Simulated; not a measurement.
Geometry relaxation, with input and output: Si₃₆C (part 1 of 4)

The run: geometry relaxation of Si₃₆C (defect cell, 37 atoms in the cell). Method and program: DFT PBE, scalar-relativistic, plane waves, PAW, no spin polarisation.

The structure derives from a Materials Project entry. It belongs to a series of runs on one base structure; here: C interstitial, charge +0, atoms relaxed at the host's cell. Figures and captions count atoms from 1; the log counts them from 0 in places.

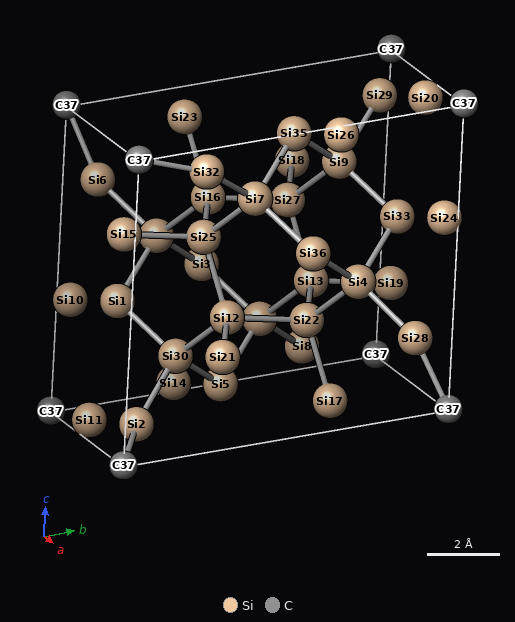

**Figure 1.** The starting structure (ball-and-stick view of the cell of the calculation, seen slightly off an axis; atoms are numbered from 1 in the order of the input). An atom can appear more than once, as a periodic image.

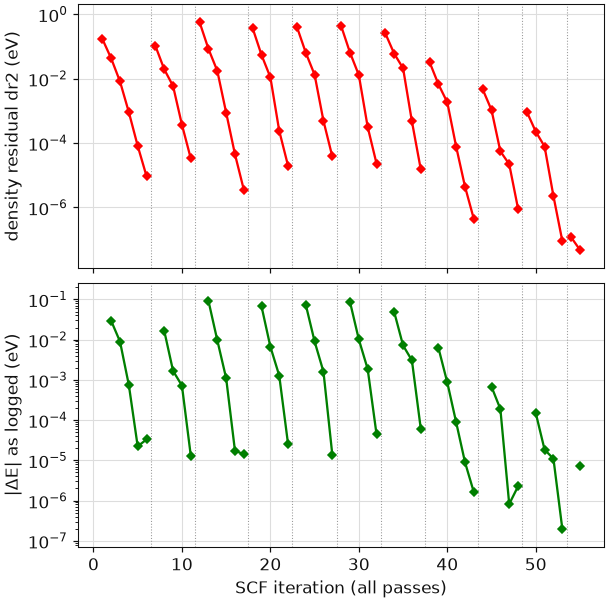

**Figure 2.** Convergence of the self-consistent field: density residual dr2 and size of the energy change against the SCF iteration. The dotted lines part the SCF passes of the relaxation: geometry steps, rejected trials and re-solves on a re-selected basis. The 11 passes take 2 to 6 iterations each, 55 in all.

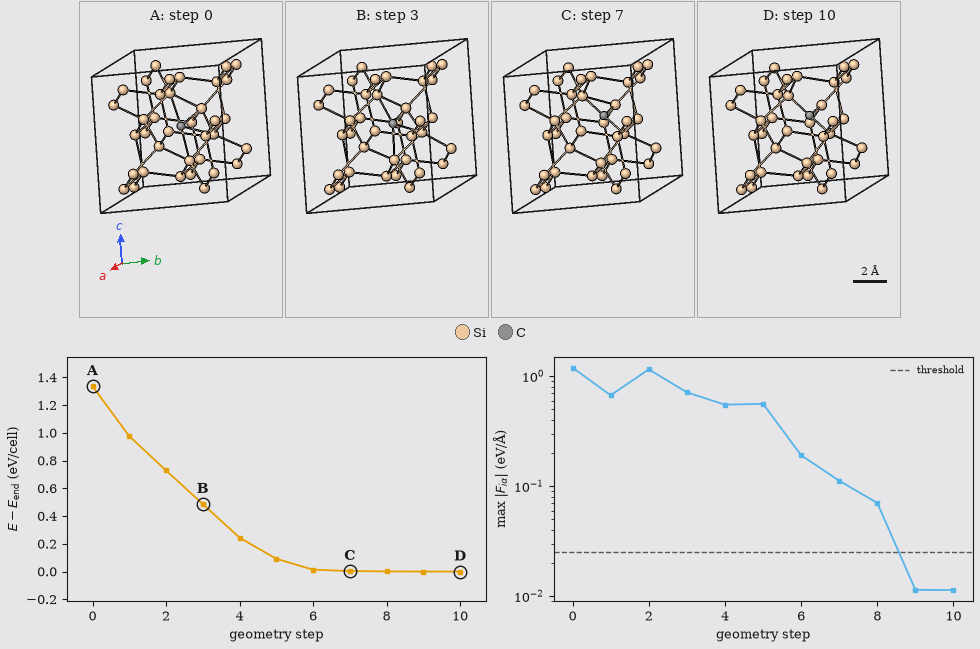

**Figure 3.** Frames of the relaxation (ball-and-stick view of the cell of the calculation (origin shifted), seen slightly off an axis) above the curves, on which the letters mark them (the first geometry is step 0 here and step 1 in the log).

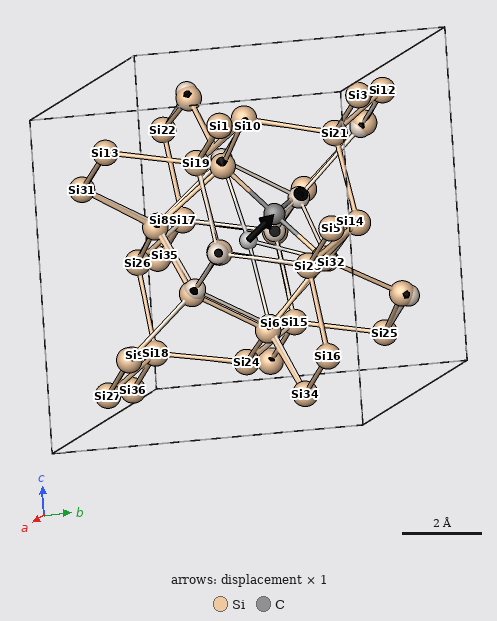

**Figure 4.** Start (faint) and end (solid) with the displacements as black arrows, at true length (ball-and-stick view of the cell of the calculation (origin shifted), seen slightly off an axis). The atom that moves furthest is C37 (1.00 Å). By element the largest moves are C 1.00 Å, Si 0.51 Å. The lattice vectors keep their values. Distances before and after: Si6–C37 2.264 → 3.080 Å, Si2–Si32 2.332 → 2.823 Å, Si2–C37 2.162 → 1.760 Å, Si2–Si28 2.430 → 2.803 Å. Among the angles that change: Si2–C37–Si32 66.4° → 103.7°, Si2–C37–Si28 67.8° → 102.7°, Si6–Si32–C37 62.9° → 95.1°. Over 10 geometry steps the energy falls by 1.337 eV per cell of the calculation. The largest force component goes from 1.2 to 0.011 eV/Å. (Atoms are counted from 1 in the order of the input.)

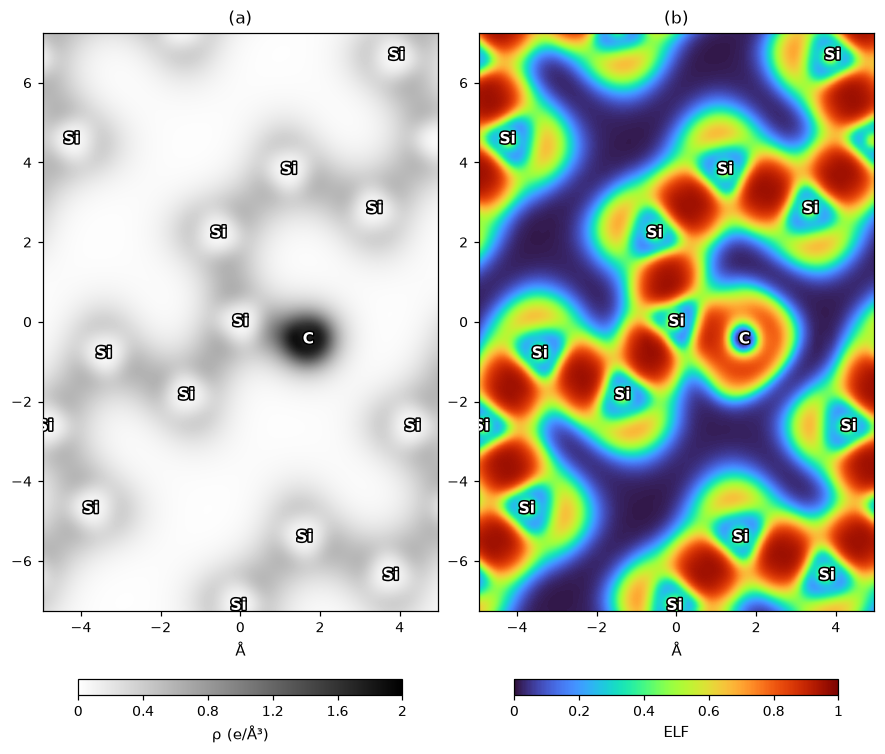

**Figure 5.** (a) valence pseudo-density; (b) ELF on the (011̄) plane of the calculation cell. Atoms in the plane: Si and C. Si–Si (2.29 Å): the density is about 0.62 e/Å³ at the midpoint, a local maximum along the line; the ELF peaks at about 0.95 between the atoms (a shared electron pair). Si–Si (2.36 Å): the density is about 0.56 e/Å³ at the midpoint, a local maximum along the line; the ELF peaks at about 0.95 between the atoms, which marks a shared electron pair. Si–Si (2.36 Å): ρ at the midpoint is about 0.56 e/Å³, a local maximum along the line; the ELF peaks at about 0.95 between the atoms, which marks a covalent bond. Away from the nuclei the density in this plane falls to 0.01 e/Å³ at its lowest. The plotted fields are those of the smooth pseudo-waves, so they aren't physical inside the PAW spheres.

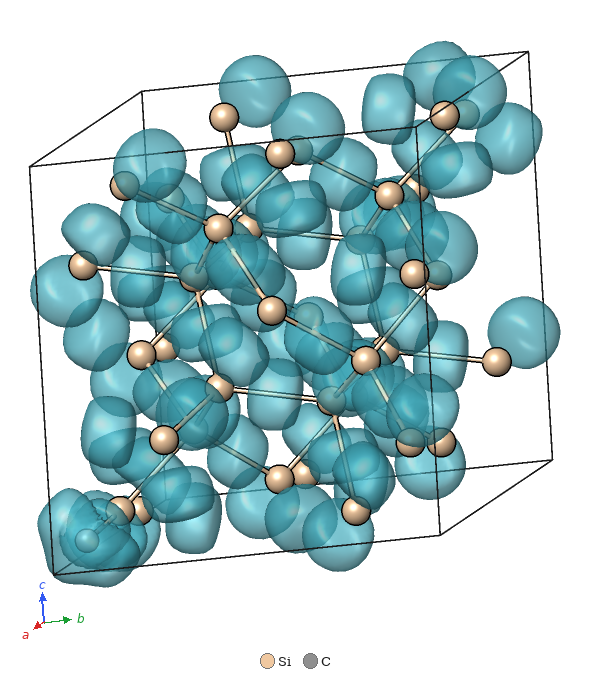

**Figure 6.** Isosurface of the electron localisation function at 0.75 (cyan), seen slightly off an axis. Core shells and regions of very low density are left out. Sticks mark near contacts. The outline is the calculation cell. Profiles from the grid: Si–C (1.76 Å): the ELF peaks at about 0.90 between the atoms, which marks a shared electron pair. Si–Si (2.29 Å): the ELF peaks at about 0.95 between the atoms, which marks a covalent bond.

The input that produced these results follows, with the program's output.

### Input file
```yaml
crystal:
  lattice:
    - [-5.7769209609, 3.3353068718, -6.3650226989]
    - [5.7769209608, 3.3353068719, -6.3650226989]
    - [1.0e-10, -6.6706137437, -6.3650226989]
  atoms:
    - { symbol: Si, position: [0.4234674645, 0.0901341312, 0.4234674645] }
    - { symbol: Si, position: [0.752693327, 0.091697135, 0.078859584] }
    - { symbol: Si, position: [0.0901341312, 0.4234674645, 0.4234674645] }
    - { symbol: Si, position: [0.7568007978, 0.7568007978, 0.4234674645] }
    - { symbol: Si, position: [0.4234674645, 0.4234674645, 0.0901341312] }
    - { symbol: Si, position: [0.0895914994, 0.087847151, 0.7614114007] }
    - { symbol: Si, position: [0.7568007978, 0.4234674645, 0.7568007978] }
    - { symbol: Si, position: [0.087713151, 0.7490963217, 0.0934478504] }
    - { symbol: Si, position: [0.4234674645, 0.7568007978, 0.7568007978] }
    - { symbol: Si, position: [0.0345785756, 0.0345785756, 0.367911909] }
    - { symbol: Si, position: [0.367911909, 0.0345785756, 0.0345785756] }
    - { symbol: Si, position: [0.7012452423, 0.367911909, 0.367911909] }
    - { symbol: Si, position: [0.367911909, 0.7012452423, 0.367911909] }
    - { symbol: Si, position: [0.0345785756, 0.367911909, 0.0345785756] }
    - { symbol: Si, position: [0.7012452423, 0.0345785756, 0.7012452423] }
    - { symbol: Si, position: [0.367911909, 0.367911909, 0.7012452423] }
    - { symbol: Si, position: [0.7012452423, 0.7012452423, 0.0345785756] }
    - { symbol: Si, position: [0.0345785756, 0.7012452423, 0.7012452423] }
    - { symbol: Si, position: [0.2987547577, 0.9654214244, 0.2987547577] }
    - { symbol: Si, position: [0.632088091, 0.9654214244, 0.9654214244] }
    - { symbol: Si, position: [0.9654214244, 0.2987547577, 0.2987547577] }
    - { symbol: Si, position: [0.632088091, 0.632088091, 0.2987547577] }
    - { symbol: Si, position: [0.2987547577, 0.2987547577, 0.9654214244] }
    - { symbol: Si, position: [0.9654214244, 0.9654214244, 0.632088091] }
    - { symbol: Si, position: [0.632088091, 0.2987547577, 0.632088091] }
    - { symbol: Si, position: [0.9654214244, 0.632088091, 0.9654214244] }
    - { symbol: Si, position: [0.2987547577, 0.632088091, 0.632088091] }
    - { symbol: Si, position: [0.9081920251, 0.9070939056, 0.2387145886] }
    - { symbol: Si, position: [0.2505967192, 0.9127101398, 0.913821278] }
    - { symbol: Si, position: [0.5765325355, 0.2431992022, 0.2431992022] }
    - { symbol: Si, position: [0.2431992022, 0.5765325355, 0.2431992022] }
    - { symbol: Si, position: [0.9215326117, 0.2305543544, 0.9103213393] }
    - { symbol: Si, position: [0.5765325355, 0.9098658688, 0.5765325355] }
    - { symbol: Si, position: [0.2431992022, 0.2431992022, 0.5765325355] }
    - { symbol: Si, position: [0.5765325355, 0.5765325355, 0.9098658688] }
    - { symbol: Si, position: [0.9098658688, 0.5765325355, 0.5765325355] }
    - { symbol: C, position: [-0.0126800878, 0.0030009661, 0.0029315946] }
  host:
    lattice:
      - [3.8512806406, 0.0, 0.0]
      - [-1.9256403203, 3.3353068718, 0.0]
      - [0.0, 0.0, 6.3650226989]
    atoms:
      - { symbol: Si, position: [0.3333333333, 0.6666666667, 0.0629309398] }
      - { symbol: Si, position: [0.6666666667, 0.3333333333, 0.5629309398] }
      - { symbol: Si, position: [0.3333333333, 0.6666666667, 0.4370690602] }
      - { symbol: Si, position: [0.6666666667, 0.3333333333, 0.9370690602] }
basis:
  ecutwfc: 420
  xc_grid: 2
kpoints:
  mp_grid: { grid: [2, 2, 2], shift: [0.5, 0.5, 0.5] }
hamiltonian:
  xc: pbe
scf:
  occupations: { method: gaussian, width: 0.02 }
output:
  forces: true
  stress: false
  eigenvalues: true
  charged_corrections:
    defect_position: [0.0, 0.0, 0.0]
    epsilon: [[12.6179, 0.0, 0.0], [0.0, 12.6179, 0.0], [0.0, 0.0, 13.7067]]
  write_density: true
  write_potential: true
  elf: true
  volumetric_format: npy
relax:
  adjacent_minimum: "off"
  f_tol: 0.025
  max_steps: 45
```

Command:
```bash
dft run input.yaml --threads 4 --pin off --max-ram 10240MiB --backend cpu --events-out ev --progress --plain --runs-dir out
```

### Log
```
Engine: dft, x86_64-unknown-linux-gnu
Pseudopotentials: kind: paw
Pseudopotential: Si, paw, valence charge 4, recommended cutoff 420 eV (normal), Si.paw
Pseudopotential: C, paw, valence charge 4, recommended cutoff 420 eV (normal), C.paw
Functional definition: PBE
  parameter kappa = 0.804
  parameter beta = 0.06672455060314922
  exchange = pbe_x(kappa = kappa, mu = beta*pi^2/3)
  correlation = pbe_c(beta = beta)
Crystal: 37 atoms, lattice volume = 735.840 Å³
Basis set: ecut = 420 eV, 14403 PW (Γ), exchange–correlation on 128×128×128 points (8 copies of the dense FFT grid, shifted against one another)
Bands: 111, of which v1, the nominal top of the filled ones, is band 74 counted from 1 (73 counted from 0)
Symmetry: 1 space group operations
Space group: P1 (ITA 1), of the structure as read, at distance tolerance 9.0e-5 Å
k-points: 4 of 8 (time reversal used)
Non-local potential: Si, projectors of the file, l = 0: 2, l = 1: 2, l = 2: 2
Non-local potential: C, projectors of the file, l = 0: 2, l = 1: 2, l = 2: 1
PAW form: soft (Blöchl's): semilocal exchange-correlation on the pseudo side does not see the compensation charge
PAW one-centre angular grid: Si, 110 points (default); XC on 64 Gauss nodes
PAW one-centre angular grid: C, 110 points (default); XC on 64 Gauss nodes
Initial density: superposition of atomic densities (neutral atoms: chi_scale 0, normalization atom), corrected by the library's trained network
Initial wavefunctions: pseudopotential atomic-orbital guess
Functional: x = pbe(κ = 0.804, μ = 0.2195149727645171), c = pbe(β = 0.06672455060314922)
SCF iter   1: F=—  HF=-23134.536721 eV  |F-HF|=—  |Δ(HF+E_count)|=         —  Δρ=4.42e-3  dr2=1.72e-1  ethr=1.77e-3  ⟨swp⟩=6.0  Hψ=2067  notcnv=0  defer=75
preconditioner: auto → Resta (q_TF=auto, 2.088 Å⁻¹)  ε∞=5.6  [insulator: Δε(μ)=0.617 eV  Ē_g=7.806 eV  σ=0.020 eV  W_gap=1.00  n_scr=100 (ndim 8)  ℏωp=16.7 eV  f_vac=0.000  D(μ)=0.00/eV (n_scr^D=0)  ε∞_Penn≈5.6]
SCF iter   2: F=—  HF=-23134.507346 eV  |F-HF|=—  |Δ(HF+E_count)|=   2.94e-2  Δρ=2.31e-3  dr2=4.26e-2  ethr=1.17e-4  ⟨swp⟩=1.8  Hψ=521  notcnv=0  defer=117
SCF iter   3: F=—  HF=-23134.498371 eV  |F-HF|=—  |Δ(HF+E_count)|=   8.97e-3  Δρ=7.36e-4  dr2=8.16e-3  ethr=2.88e-5  ⟨swp⟩=3.0  Hψ=636  notcnv=0  defer=131
SCF iter   4: F=—  HF=-23134.497629 eV  |F-HF|=—  |Δ(HF+E_count)|=   7.43e-4  Δρ=2.32e-4  dr2=9.06e-4  ethr=5.51e-6  ⟨swp⟩=2.8  Hψ=627  notcnv=0  defer=131
SCF iter   5: F=—  HF=-23134.497607 eV  |F-HF|=—  |Δ(HF+E_count)|=   2.23e-5  Δρ=7.88e-5  dr2=8.19e-5  ethr=6.12e-7  ⟨swp⟩=2.0  Hψ=521  notcnv=0  defer=131
SCF iter   6: F=-23134.497639 eV  HF=-23134.497640 eV  |F-HF|=7.13e-7  |Δ(HF+E_count)|=   3.31e-5  Δρ=2.32e-5  dr2=9.34e-6  ethr=1.06e-8  ⟨swp⟩=20.8  Hψ=4856  notcnv=0
SCF 1 converged in 6 iterations: F = -23134.497639 eV  dr2 = 9.34e-6
  greatest PAW one-centre occupation: 0.713 electrons in one spin orbital (limit 2), on the C atom at site 36 (counted from 0), in its partial waves of l = 0
relax step   1: F+E_penalty+E_count = -23134.49763900 eV  Δ(F+E_penalty+E_count) = +0.000e0 eV  max|allowed force component| = 1.195e0 eV/Å  Δτ_max = 0.0000 Å  (6 SCF iters, dr2 threshold 1.56e-5 eV, accepted)
Initial density: handed on by an earlier stage of this run
Initial wavefunctions: those handed on with the density
iter 1 solved again at ethr=6.93e-5 eV; its pass at ethr=3.10e-3 eV (dr2=1.03e-1 eV) is discarded
SCF iter   1: F=—  HF=-23134.877064 eV  |F-HF|=—  |Δ(HF+E_count)|=         —  Δρ=3.32e-3  dr2=1.04e-1  ethr=6.93e-5  ⟨swp⟩=1.8  Hψ=1411  notcnv=0  defer=131
preconditioner: auto → Resta (q_TF=auto, 2.088 Å⁻¹)  ε∞=5.5  [insulator: Δε(μ)=0.625 eV  Ē_g=7.827 eV  σ=0.020 eV  W_gap=1.00  n_scr=100 (ndim 8)  ℏωp=16.7 eV  f_vac=0.000  D(μ)=0.00/eV (n_scr^D=0)  ε∞_Penn≈5.5]
SCF iter   2: F=—  HF=-23134.860513 eV  |F-HF|=—  |Δ(HF+E_count)|=   1.66e-2  Δρ=1.72e-3  dr2=1.95e-2  ethr=6.93e-5  ⟨swp⟩=2.8  Hψ=499  notcnv=0  defer=131
SCF iter   3: F=—  HF=-23134.858841 eV  |F-HF|=—  |Δ(HF+E_count)|=   1.67e-3  Δρ=7.28e-4  dr2=5.87e-3  ethr=1.32e-5  ⟨swp⟩=2.8  Hψ=727  notcnv=0  defer=131
SCF iter   4: F=—  HF=-23134.858118 eV  |F-HF|=—  |Δ(HF+E_count)|=   7.23e-4  Δρ=1.82e-4  dr2=3.73e-4  ethr=3.97e-6  ⟨swp⟩=2.0  Hψ=648  notcnv=0  defer=131
SCF iter   5: F=-23134.858102 eV  HF=-23134.858105 eV  |F-HF|=2.82e-6  |Δ(HF+E_count)|=   1.32e-5  Δρ=4.94e-5  dr2=3.34e-5  ethr=6.04e-8  ⟨swp⟩=19.0  Hψ=4661  notcnv=0
SCF 2 converged in 5 iterations: F = -23134.858102 eV  dr2 = 3.34e-5
  greatest PAW one-centre occupation: 0.711 electrons in one spin orbital (limit 2), on the C atom at site 36 (counted from 0), in its partial waves of l = 0
relax step   2: F+E_penalty+E_count = -23134.85810216 eV  Δ(F+E_penalty+E_count) = -3.605e-1 eV  max|allowed force component| = 6.701e-1 eV/Å  Δτ_max = 0.1095 Å  (5 SCF iters, dr2 threshold 8.93e-5 eV, accepted)
SCF iter   1: F=—  HF=-23135.207710 eV  |F-HF|=—  |Δ(HF+E_count)|=         —  Δρ=7.50e-3  dr2=5.62e-1  ethr=2.02e-3  ⟨swp⟩=4.2  Hψ=1078  notcnv=0  defer=127
preconditioner: auto → Resta (q_TF=auto, 2.088 Å⁻¹)  ε∞=5.5  [insulator: Δε(μ)=0.695 eV  Ē_g=7.832 eV  σ=0.020 eV  W_gap=1.00  n_scr=100 (ndim 8)  ℏωp=16.7 eV  f_vac=0.000  D(μ)=0.00/eV (n_scr^D=0)  ε∞_Penn≈5.5]
SCF iter   2: F=—  HF=-23135.115865 eV  |F-HF|=—  |Δ(HF+E_count)|=   9.18e-2  Δρ=3.61e-3  dr2=8.37e-2  ethr=3.80e-4  ⟨swp⟩=3.0  Hψ=839  notcnv=0  defer=127
SCF iter   3: F=—  HF=-23135.106220 eV  |F-HF|=—  |Δ(HF+E_count)|=   9.65e-3  Δρ=1.80e-3  dr2=1.74e-2  ethr=5.65e-5  ⟨swp⟩=3.0  Hψ=643  notcnv=0  defer=127
SCF iter   4: F=—  HF=-23135.105125 eV  |F-HF|=—  |Δ(HF+E_count)|=   1.10e-3  Δρ=3.04e-4  dr2=8.81e-4  ethr=1.18e-5  ⟨swp⟩=2.0  Hψ=751  notcnv=0  defer=127
SCF iter   5: F=—  HF=-23135.105108 eV  |F-HF|=—  |Δ(HF+E_count)|=   1.71e-5  Δρ=7.25e-5  dr2=4.43e-5  ethr=5.95e-7  ⟨swp⟩=2.0  Hψ=547  notcnv=0  defer=127
SCF iter   6: F=-23135.105123 eV  HF=-23135.105122 eV  |F-HF|=8.88e-7  |Δ(HF+E_count)|=   1.44e-5  Δρ=1.73e-5  dr2=3.53e-6  ethr=1.90e-8  ⟨swp⟩=19.5  Hψ=4740  notcnv=0
SCF 3 converged in 6 iterations: F = -23135.105123 eV  dr2 = 3.53e-6
  greatest PAW one-centre occupation: 0.702 electrons in one spin orbital (limit 2), on the C atom at site 36 (counted from 0), in its partial waves of l = 0
relax step   3: F+E_penalty+E_count = -23135.10512284 eV  Δ(F+E_penalty+E_count) = -2.470e-1 eV  max|allowed force component| = 1.153e0 eV/Å  Δτ_max = 0.2000 Å  (6 SCF iters, dr2 threshold 2.81e-5 eV, accepted)
SCF iter   1: F=—  HF=-23135.422266 eV  |F-HF|=—  |Δ(HF+E_count)|=         —  Δρ=6.35e-3  dr2=3.64e-1  ethr=2.45e-3  ⟨swp⟩=3.8  Hψ=1050  notcnv=0  defer=124
preconditioner: auto → Resta (q_TF=auto, 2.088 Å⁻¹)  ε∞=5.5  [insulator: Δε(μ)=0.723 eV  Ē_g=7.839 eV  σ=0.020 eV  W_gap=1.00  n_scr=100 (ndim 8)  ℏωp=16.7 eV  f_vac=0.000  D(μ)=0.00/eV (n_scr^D=0)  ε∞_Penn≈5.5]
SCF iter   2: F=—  HF=-23135.355412 eV  |F-HF|=—  |Δ(HF+E_count)|=   6.69e-2  Δρ=2.89e-3  dr2=5.42e-2  ethr=2.46e-4  ⟨swp⟩=3.0  Hψ=846  notcnv=0  defer=124
SCF iter   3: F=—  HF=-23135.348745 eV  |F-HF|=—  |Δ(HF+E_count)|=   6.67e-3  Δρ=1.45e-3  dr2=1.10e-2  ethr=3.66e-5  ⟨swp⟩=2.8  Hψ=648  notcnv=0  defer=124
SCF iter   4: F=—  HF=-23135.347461 eV  |F-HF|=—  |Δ(HF+E_count)|=   1.28e-3  Δρ=1.83e-4  dr2=2.40e-4  ethr=7.42e-6  ⟨swp⟩=2.0  Hψ=715  notcnv=0  defer=124
SCF iter   5: F=-23135.347491 eV  HF=-23135.347487 eV  |F-HF|=4.08e-6  |Δ(HF+E_count)|=   2.53e-5  Δρ=4.62e-5  dr2=1.96e-5  ethr=6.76e-8  ⟨swp⟩=18.5  Hψ=4438  notcnv=0
SCF 4 converged in 5 iterations: F = -23135.347491 eV  dr2 = 1.96e-5
  greatest PAW one-centre occupation: 0.691 electrons in one spin orbital (limit 2), on the C atom at site 36 (counted from 0), in its partial waves of l = 0
relax step   4: F+E_penalty+E_count = -23135.34749063 eV  Δ(F+E_penalty+E_count) = -2.424e-1 eV  max|allowed force component| = 7.133e-1 eV/Å  Δτ_max = 0.2000 Å  (5 SCF iters, dr2 threshold 1.00e-4 eV, accepted)
```

Timing: the PBE relaxation behind this (37 atoms in its input) needed 68 s on 4 threads of Intel Xeon 6975P-C (Granite Rapids), with a peak memory of 1.8 GiB. The machine was shared, and the program was a development build.
